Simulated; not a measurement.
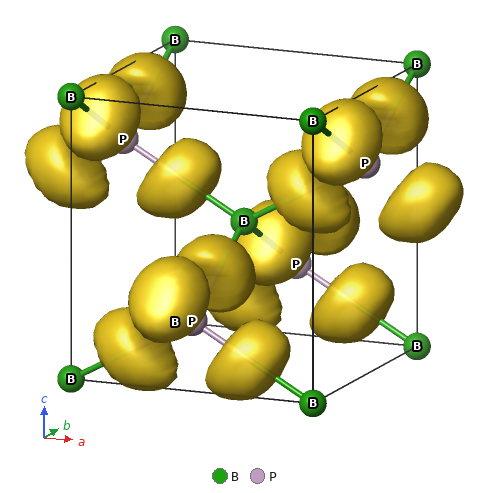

Figure. BP. Isosurface of the electron localisation function at 0.8 (yellow), seen slightly off an axis. Core shells and regions of very low density are left out. Sticks mark near contacts.

Space group I-4m2.

Level of theory: DFT PBE, scalar-relativistic, plane waves, PAW.

Q: Identify the bonds, lone pairs and shells in this picture.

A: The surface consists of eight regions between bonded B–P atoms, counted in one cell of 4 atoms. Regions shared between cells count once.

Values along some short contacts:
B–P (1.99 Å): the ELF peaks at about 0.95 between the atoms.

Q: Does the calculation make it a metal, or give it a gap?

A: It is metallic or semimetallic at this level of theory: no gap opens.

A run of the PBE single point behind this (2 atoms in its input) took 5.9 s on one thread of Arm Neoverse V1, with a peak memory of 0.32 GiB. The host was shared, so the time is rough. The program was a development build.
